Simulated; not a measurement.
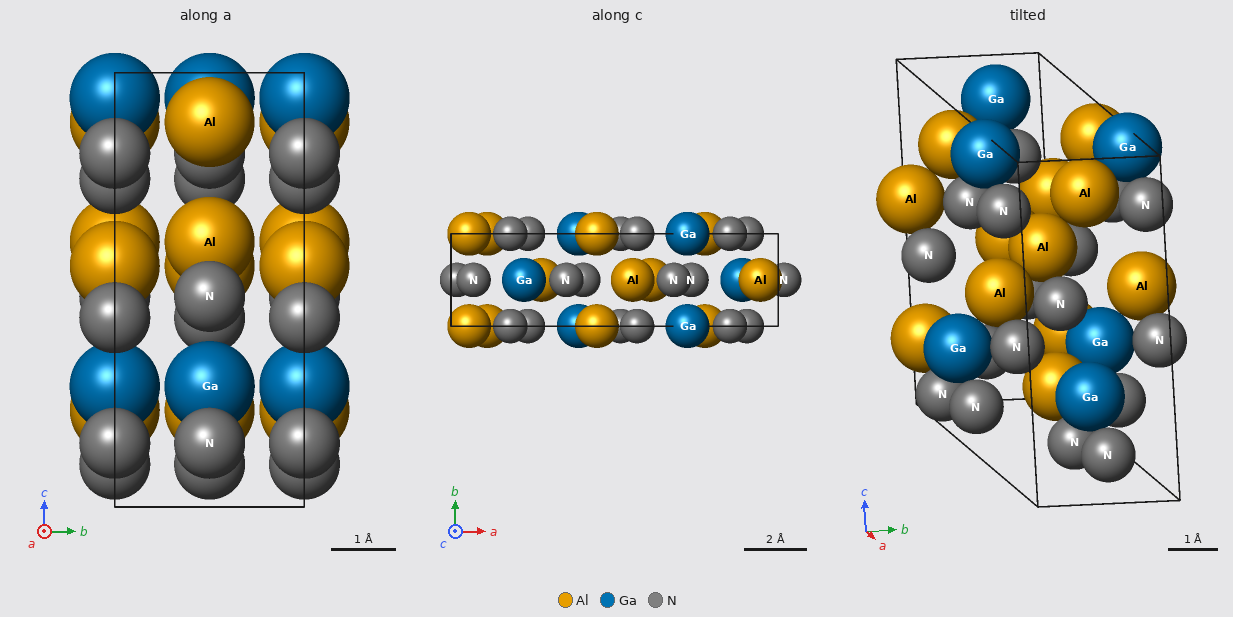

Crystal structure, spheres-only style, seen along the a axis, along the c axis and slightly off an axis. The parallelepiped is the conventional unit cell.

### Which compound is drawn?

Al2GaN3. The cell holds 8 Al, 4 Ga, 12 N, counting shared atoms by their share.

### State the lattice type.

Base-centred monoclinic.

It goes back to a structure listed in the Materials Project. Later steps of the study changed the cell or its atoms. The atoms were relaxed in a fixed cell with DFT r2SCAN, scalar-relativistic, plane waves, PAW.

At this level of theory the run's own cell isn't at rest (compressed, at 32 GPa), so its distances can differ from those at equilibrium, the more so the softer the solid.

Timing: the r2SCAN relaxation behind this (12 atoms in its input) needed 3.8 min of wall time on 2 threads of Intel Xeon at 2.5 GHz (Skylake/Cascade Lake), with a peak memory of 1.1 GiB. The host was shared, and the program was a development build.
